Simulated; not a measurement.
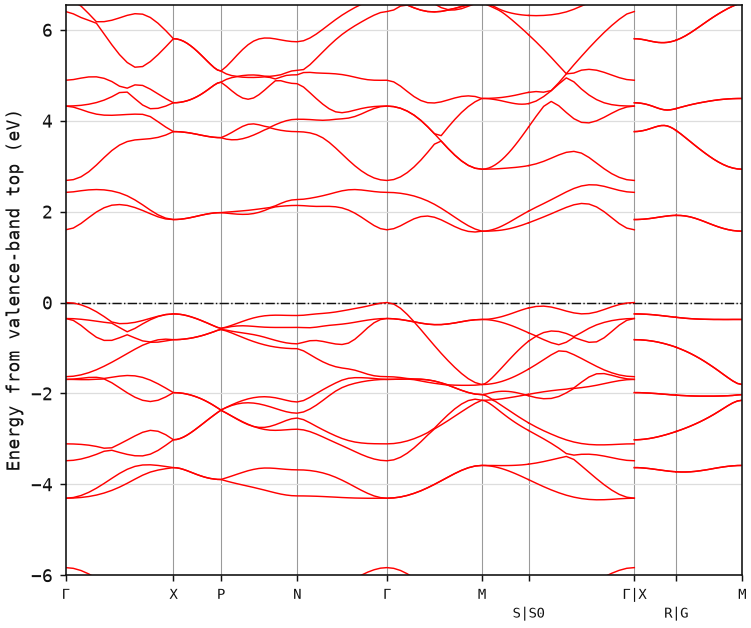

Band structure of GeSe₂, space group I-42d, 6 atoms in the cell. Computed with an electronic-structure code: DFT PBEsol, scalar-relativistic, plane waves, PAW, no spin polarisation, 6×6×6 k mesh, 420 eV cutoff. Energies are counted from the top of the valence band.

A semiconductor. The gap along this path is 1.55 eV, from the valence-band top at Γ to the conduction-band bottom between Γ and M; the smallest direct gap, at Γ, is only slightly larger at 1.60 eV. The top valence level at Γ is a single band, not degenerate (spin aside). The top valence band spans 0.6 eV and the lowest conduction band 0.6 eV. The direct gaps are 2.08 eV at X, 2.55 eV at P and 1.94 eV at M.

The PBEsol single point behind this (6 atoms in its input) took 5.1 min of wall time on one thread of AMD EPYC (Zen 3), with a peak memory of 0.98 GiB. The host was shared, and the program was a development build.
